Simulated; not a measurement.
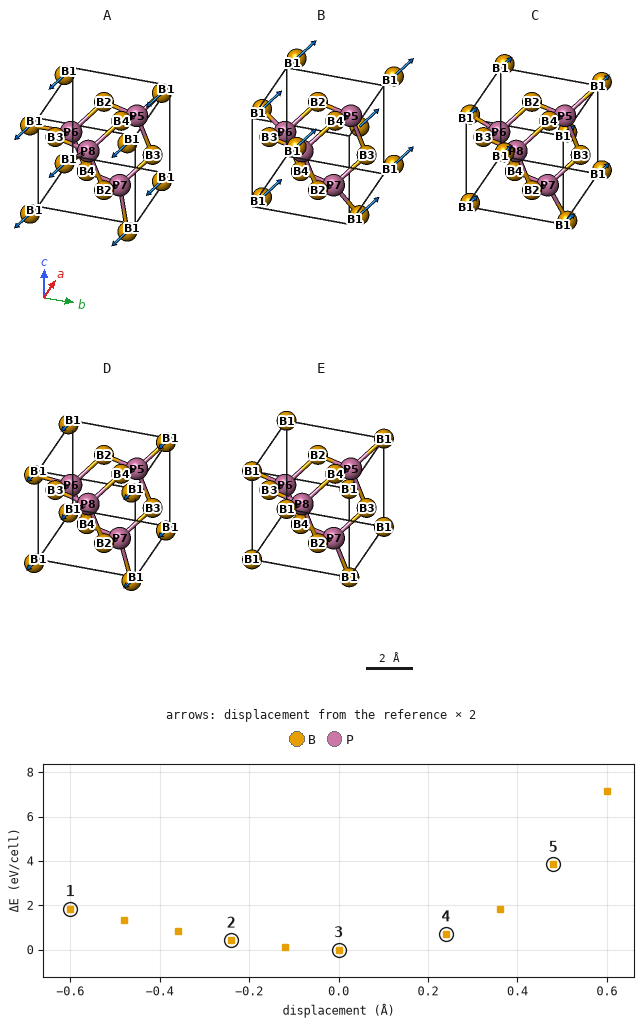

A scan of a crystal of BP (F-43m): B1 (one in each cell of 8 atoms) is moved towards the nearest copy of atom 5 (P) at 1.969 Å, all else fixed. The frames are shuffled; the numbered points of the plot belong to them. Style: ball-and-stick. Shown: the cell of the calculation, from a free direction. Blue arrows: displacements from the reference.

Theory: DFT PBE, scalar-relativistic, plane waves, PAW. (plane-wave cutoff 420 eV; k-point mesh 6 × 6 × 6; occupations gaussian; smearing width 0.05 eV; no spin polarisation). Energies (free energies at the smearing named) are counted from the relaxed crystal.

> Match the frames to the points.

Point 1 is frame B (the displacement −0.60 Å, 1.85 eV/cell); 2 is frame C (the displacement −0.24 Å, 0.43 eV/cell); 3 is frame E (the displacement 0.00 Å, 0.00 eV/cell); 4 is frame D (the displacement 0.24 Å, 0.71 eV/cell); 5 is frame A (the displacement 0.48 Å, 3.85 eV/cell). The lowest computed point lies at the displacement 0.00 Å (0.00 eV/cell). The end points stand at 1.85 eV/cell (−0.60 Å) and 7.14 eV/cell (0.60 Å). A fit over the points gives a curvature at zero of about 20 eV/Å². The well is lopsided: at ±0.60 Å the energy is 3.9 times higher on the positive side. At the highest point the shortest interatomic distance is 1.37 Å, against 1.97 Å in the reference. The distortion takes the space group from F-43m to R3m.

Timing: 10 of the runs behind this (PBE single point; inputs of 8 atoms) took 5.2 to 8.9 s of wall time each (median 6.4 s), on one thread of Arm Neoverse V2. Launch command: `dft run input.yaml --threads 1 --pin off --max-ram 2560MiB --backend cpu --events-out ev --progress --plain --runs-dir out`. The hosts were shared, so the times are rough. The program was a development build.
